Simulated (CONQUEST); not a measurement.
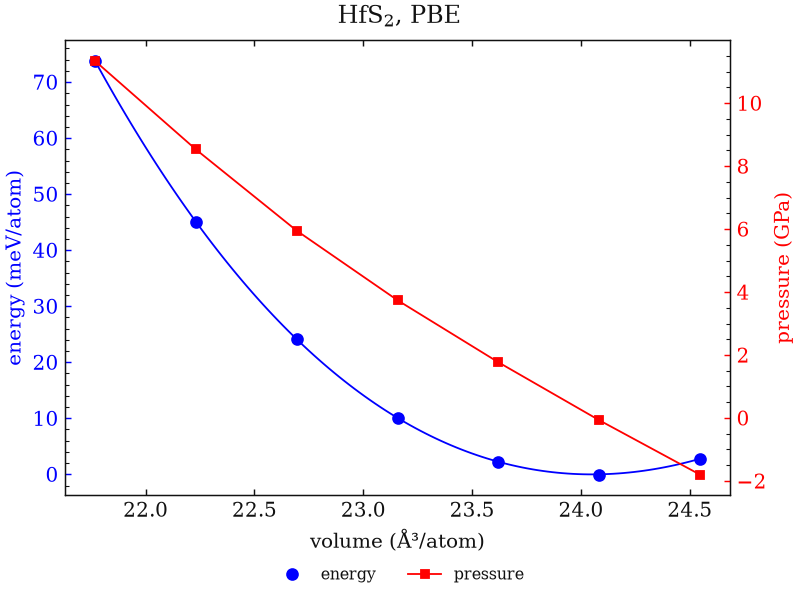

The plot gives the computed energy and pressure against volume for HfS₂, space group P-3m1 (No. 164).

Cell as given: a = 3.640 Å, b = 6.056 Å, c = 6.304 Å, α = 90.00°, β = 90.00°, γ = 90.00°; 6 atoms.

How it was computed, with CONQUEST 1.3: DFT in numerical atomic orbitals with pseudopotentials, no spin polarisation; energies at scaled volumes of the given cell, shape and fractions fixed, counted from the fit's minimum, third-order Birch-Murnaghan fit. Level: PBE.

k mesh 7×5×4; occupations Fermi–Dirac; smearing width 0.05 eV; potentials PseudoDojo NC PBE; program settings basis SZ, grid points 36,60,60.

### How stiff is the solid, and where is its volume at rest?

A third-order Birch–Murnaghan fit gives V0 = 24.05 Å³/atom, B0 = 90.7 GPa and B′ = 4.5.

### What does the pressure do across the range?

It falls from 11.34 GPa at volume 21.77 Å³/atom to −1.80 GPa at 24.55 Å³/atom, and changes sign near 24.07 Å³/atom.

Limits of the calculation: small atomic basis; shape and atomic fractions are frozen while scaling, which makes layered, chain and framework solids too stiff.

Time and hardware: the PBE equation of state behind this needed 3 min of wall time on one thread of Intel Xeon Platinum 8375C (Ice Lake). The host was shared, so the time is rough.
